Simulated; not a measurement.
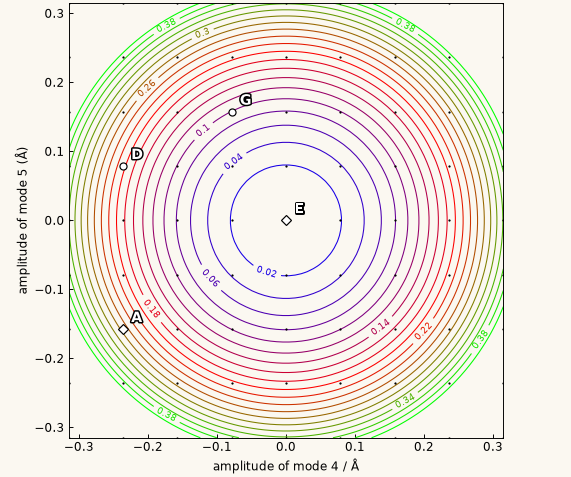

Ge (P6_3/mmc, No. 194; 8 atoms in the cell). The energy is mapped over two normal modes frozen in (zone-centre modes of the 8-atom cell of this scan, which folds in the wave vector (0, 1/2, 0) of the primitive cell). The first coordinate is: amplitude of mode 4 (53 cm⁻¹), largest displacement; the second: amplitude of mode 5 (53 cm⁻¹), largest displacement. Nothing is relaxed (the cell and all other modes fixed). The grid has 9 × 9 points; 25 points were computed and 56 follow by symmetry. Points are written as (first, second). All energies are given in eV per cell relative to the lowest grid point. 44 points of the grid have a gap on the k-mesh. Theory: DFT PBE, scalar-relativistic, plane waves, PAW. Settings: cutoff 420 eV, k-mesh 10×6×6 in the order of the run's cell vectors, gaussian smearing 0.15 eV, no spin polarisation.

The picture shows contour lines labelled in eV (none above 0.4), dots at the grid points, lettered points. Between grid points the surface is interpolated.

What kind of point is each of A, D, E, G: minimum, saddle, maximum or slope?

Answer. A: on a slope; D: on a slope; E: minimum; G: on a slope. (In these two coordinates alone; a stationary point may lie a little off the grid point.)

Rank the lettered points by energy, lowest first.

Answer. E (0.000 eV), G (0.099 eV), D (0.206 eV), A (0.273 eV).

PAW datasets: the set soft_1.

Run time: a run of the calculation behind this (8 atoms in its input) took 20 min on 4 threads of Intel Xeon Platinum 8259CL (Skylake/Cascade Lake). The command was `dft run input.yaml --threads 4 --pin off --max-ram 8192MiB --backend cpu --events-out ev --progress --plain --runs-dir out`. The host was shared, so the time is rough. The program was a development build.
